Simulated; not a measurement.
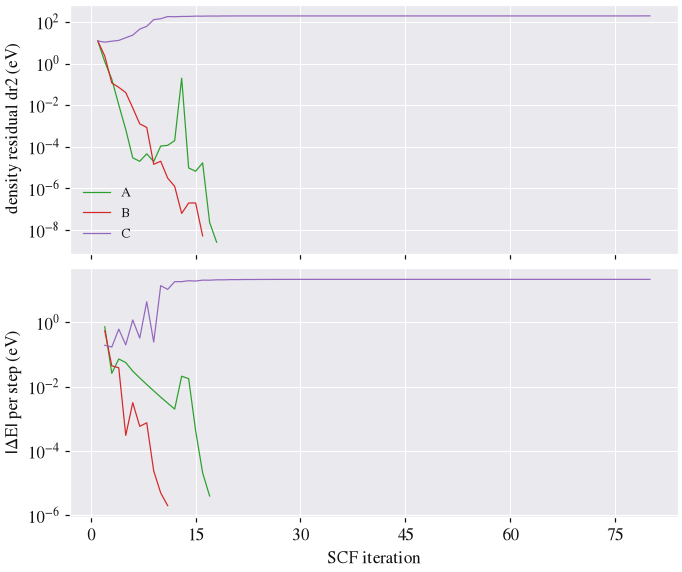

Several SCF runs on one cell, each with SCF settings of its own.
System: MnRh (Pm-3m, 2 atoms in the cell).
Method: DFT, PBE, PAW, plane waves, scalar-relativistic; cutoff 420 eV, 9×9×9 k-mesh, Fermi–Dirac smearing of 0.05 eV, collinear spins.

A: default SCF settings
B: Broyden, beta 0.7, preconditioner kerker_dos
C: linear mixing, beta 0.2, no preconditioner

How did each run end?

Answer. Run B converged in 16 iterations. Run A converged in 18 iterations. Run C stopped unconverged after 80 (a two-step oscillation).

Which is quickest by iteration count?

Answer. Run B (Broyden, beta 0.7, preconditioner kerker_dos), with 16 against 18 for the next.

The converged runs agree in energy within 1 meV per atom.

Timing: 3 timed runs behind this (inputs of 2 atoms; 1 unconverged or failed) lasted 2.6 to 16 s of wall time each, on 2 threads of Intel Xeon Platinum 8488C (Sapphire Rapids). The hosts were shared with other jobs. The program was a development build.
